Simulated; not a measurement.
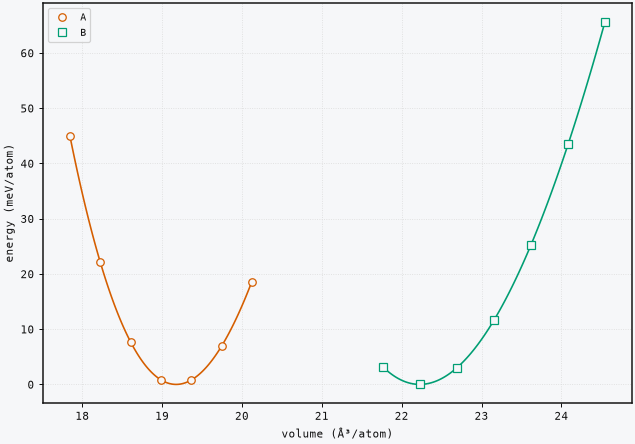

The figure compares two calculations of the energy against volume, each curve from its own zero. The first is for TaS₂, space group P-3m1 (No. 164).

The cell holds 3 atoms.

Calculation: all-electron LAPW DFT, no spin polarisation; energies at scaled volumes of the given cell, shape and fractions fixed, counted from the fit's minimum, third-order Birch-Murnaghan fit. Level: LDA.

- k mesh: 9×9×5
- occupations: Fermi–Dirac
- smearing width: 0.05 eV
- potentials: all electron LAPW, scalar relativistic
- program settings: basis error eV/atom 0.002

In the second, Ta is replaced by Hf on all its sites, which gives HfS₂ in the same structure.

Which of A and B is the second calculation, and what did the change do?

Answer. B. The equilibrium volume rises from 19.18 to 22.23 Å³/atom (+16 %) and the bulk modulus falls from 138 to 103 GPa (−25 %).

For both, limits of the calculation: the atomic fractions, and in a volume scan the shape, are frozen while scaling, which makes layered, chain and framework solids too stiff.

V0 and the bulk modulus come from third-order Birch–Murnaghan fits.

Run times: of two timed runs behind this (LDA equation of state; inputs of 3 atoms), the shorter needed 26 s of wall time and the longer 29 s, on 2 threads of AMD EPYC 9R45 (Zen 5). The hosts were shared, and the program was a development build.
